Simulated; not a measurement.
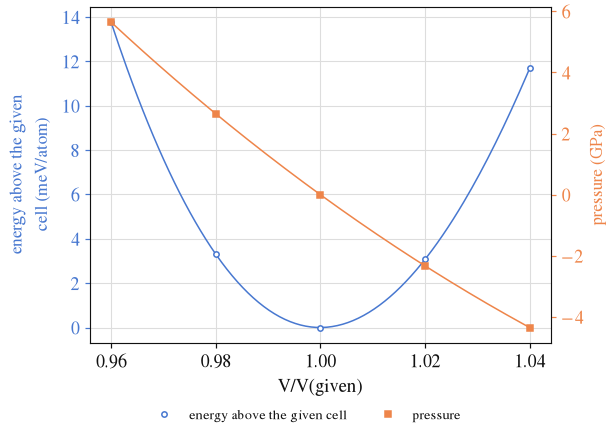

The picture above shows the energy above the given cell and pressure against V/V(given) for SbPd, space group P6_3/mmc (No. 194).

Cell as given: a = 4.081 Å, b = 4.081 Å, c = 5.640 Å, α = 90.00°, β = 90.00°, γ = 120.00°; 4 atoms.

How it was computed, with an electronic-structure code: plane-wave density functional theory, PAW datasets, Gaussian smearing 0.05 eV: equation of state, the given zero-pressure cell scaled in volume with shape and atoms relaxed (as far as symmetry leaves them free). Level: r2SCAN with rVV10, no spin polarisation. The state reached is without moments.

exact exchange fraction 0; fraction rule fixed; exchange screening 0 1/Å; wave cutoff 500 eV; k mesh 6×6×4.

V(given) is 20.34 Å³/atom.

Tabulate the plotted points.

```csv
V/V(given),energy above the given cell (meV/atom),pressure (GPa)
0.96,13.77,5.65
0.98,3.31,2.65
1.00,0.00,0.00
1.02,3.07,-2.33
1.04,11.68,-4.35
```

Note: no spin-orbit coupling, which matters for these elements.

Timing: 5 of the runs behind this (inputs of 4 atoms) took 7.5 to 8.3 s of wall time each (median 8 s), on 4 threads of Arm Neoverse V1. The hosts were shared with other jobs. The program was a development build.
